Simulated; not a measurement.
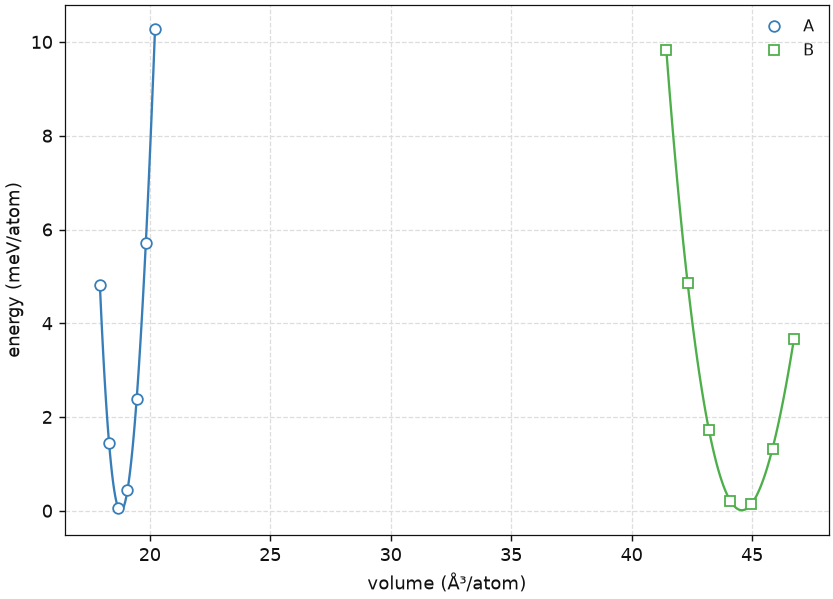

The figure compares two calculations of the energy against volume, each curve from its own zero. The first is for KI, space group Fm-3m (No. 225).

The cell holds 2 atoms.

How it was computed, with an electronic-structure code: all-electron LAPW DFT, no spin polarisation; energies at scaled volumes of the given cell, shape and fractions fixed, counted from the fit's minimum, third-order Birch-Murnaghan fit. Level: r2SCAN.

k mesh 7×7×7; occupations Fermi–Dirac; smearing width 0.05 eV; potentials all electron LAPW, scalar relativistic; program settings basis error eV/atom 0.001.

In the second, I is replaced by F on all its sites, which gives KF in the same structure. The second calculation uses k mesh 9×9×9.

Q: Which of A and B is the second calculation, and what did the change do?

A: A. The equilibrium volume falls from 44.58 to 18.80 Å³/atom (−58 %) and the bulk modulus rises from 12.3 to 35.3 GPa (+187 %).

V0 and the bulk modulus come from third-order Birch–Murnaghan fits.

Of two timed runs behind this (r2SCAN equation of state; inputs of 2 atoms), the shorter took 25 s of wall time and the longer 45 s, on one thread of AMD EPYC 7R43 (Zen 3) or Intel Xeon Platinum 8488C (Sapphire Rapids). The hosts were shared, so the times are rough. The program was a development build.
